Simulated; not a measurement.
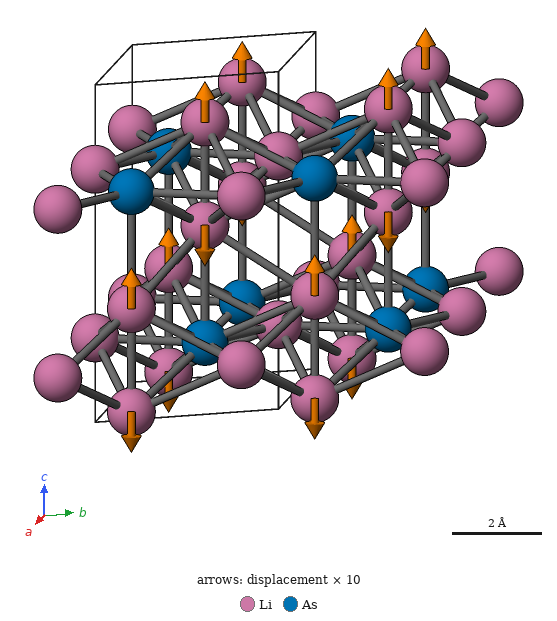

A relaxation of crystalline Li3As (built on the database_194 type) (coarse preliminary run). The starting structure is drawn; orange arrows show the displacements (the part carried along by the change of the cell is left out), magnified 10 times.

A ball-and-stick model of the cell of the calculation, repeated 2 × 2 × 1 with one cell outlined, seen slightly off an axis.

Case: structure reported for this formula (P6_3/mmc, No. 194).

The calculation used an electronic-structure code, DFT PBE, scalar-relativistic, plane waves, PAW. Settings: plane-wave cutoff 420 eV; k-point mesh 6 × 6 × 2; occupations gaussian; smearing width 0.1 eV; no spin polarisation; cell and atoms relaxed; force threshold 0.04 eV/Å; at most 70 steps.

Q: What did the optimiser do to the structure, and how much energy did it gain?

A: The largest moves relative to the cell, 0.096 Å, are those of Li atoms. As stays in place. The volume changes by −1.3 %, with a = b 4.387 → 4.363 Å (−0.6 %), c 7.810 → 7.794 Å (−0.2 %). Some distances before and after: Li–Li 2.390 → 2.577 Å, Li–Li 2.951 → 2.844 Å, As–Li 2.710 → 2.609 Å, As–Li 2.801 → 2.829 Å. The space group stays P6_3/mmc (No. 194). The energy falls by 95.4 meV per cell of the calculation in 2 accepted moves (3 points after the start). The largest force component goes from 0.48 to 0.0049 eV/Å. The pressure goes from −0.42 to 0.05 GPa. At 1 point the geometry stayed and the basis and grid were re-selected for the new cell (energy shift of 0.1 meV per cell of the calculation at most each time). Cost: 6.9 s on 1 thread of Intel(R) Xeon(R) 6975P-C (Granite Rapids), on a shared host, peak memory 0.43 GiB.
